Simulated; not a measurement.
System: Hf3Si2.

Input file:

```
crystal:
  lattice:
    - [6.7485678217, 0.0, 0.0]
    - [0.0, 6.7485678217, 0.0]
    - [0.0, 0.0, 3.4662937224]
  atoms:
    - { symbol: Hf, position: [0.6744784541, 0.8255215459, 0.5] }
    - { symbol: Hf, position: [0.8255215459, 0.3255215459, 0.5] }
    - { symbol: Hf, position: [0.3255215459, 0.1744784541, 0.5] }
    - { symbol: Hf, position: [0.1744784541, 0.6744784541, 0.5] }
    - { symbol: Hf, position: [0.5, 0.5, 0.0] }
    - { symbol: Hf, position: [0.0, 0.0, 0.0] }
    - { symbol: Si, position: [0.6229164429, 0.1229164429, 0.0] }
    - { symbol: Si, position: [0.8770835571, 0.6229164429, 0.0] }
    - { symbol: Si, position: [0.1229164429, 0.3770835571, 0.0] }
    - { symbol: Si, position: [0.3770835571, 0.8770835571, 0.0] }
basis:
  ecutwfc: 500
kpoints:
  mp_grid: { grid: [6, 6, 10] }
hamiltonian:
  xc: r2scan
scf:
  occupations: { method: gaussian, width: 0.1 }
output:
  forces: true
  stress: true
  eigenvalues: true
  write_density: true
  write_potential: true
  elf: true
  volumetric_format: npy
relax:
  adjacent_minimum: "off"
  f_tol: 0.01
  max_steps: 30
  cell: { stress_tol: 0.1, fix: [volume] }
```

Launched as:

```sh
dft run input.yaml --threads 2 --pin off --max-ram 5120MiB --backend cpu --events-out ev --progress --plain --runs-dir out
```

Below, planes, directions and counts refer to the conventional cell (a = 6.76 Å, b = 6.76 Å, c = 3.45 Å, α = 90.00°, β = 90.00°, γ = 90.00°).

The fields are those of the run's last geometry, not of the input's.

Space group P4/mbm; a structure from a database of computed crystals, not necessarily the ambient phase; changed on purpose from its base cell (volume × 0.88, shape and atoms relaxed); computed pressure about 24 GPa in this cell.

The calculation used DFT r2SCAN, scalar-relativistic, plane waves, PAW.

### What will maps of the valence pseudo-density and electron localisation function show?

Hf–Si (2.68 Å): ρ at the midpoint is about 0.32 e/Å³; the ELF peaks at about 0.70 in the valence shell of Si, 0.9 Å from its nucleus, and is about 0.30 at the midpoint.

### Does the calculation make it a metal, or give it a gap?

It has no gap at the Fermi level at this level of theory.

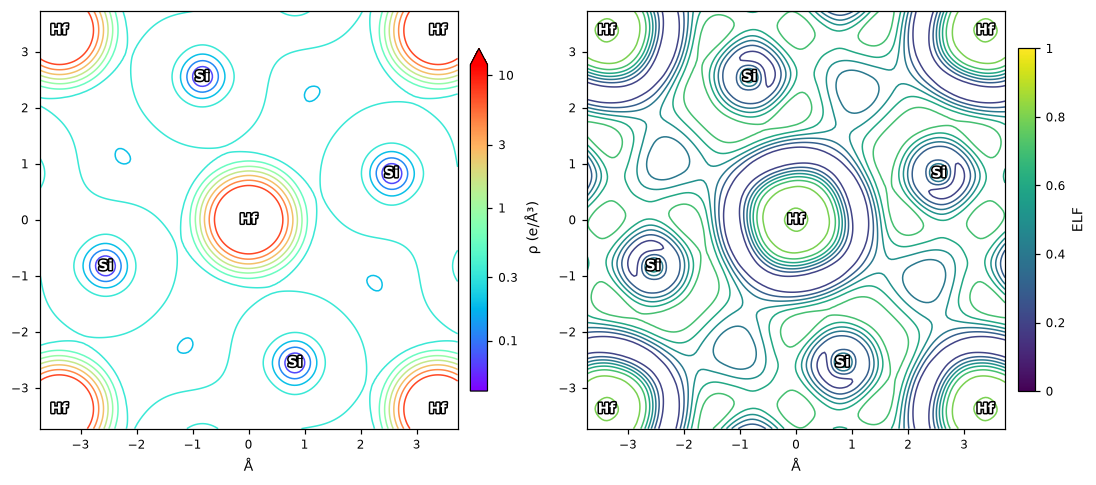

Computed valence pseudo-density and electron localisation function on the (001) plane of the conventional cell, in this order. 

The density is the valence pseudo-density of a PAW calculation; it isn't the true density close to the nuclei.

Timing: the r2SCAN fixed-volume relaxation behind this (10 atoms in its input) needed 2.5 min of wall time on 2 threads of Intel Xeon 6975P-C (Granite Rapids), with a peak memory of 1.4 GiB. The host was shared, and the program was a development build.
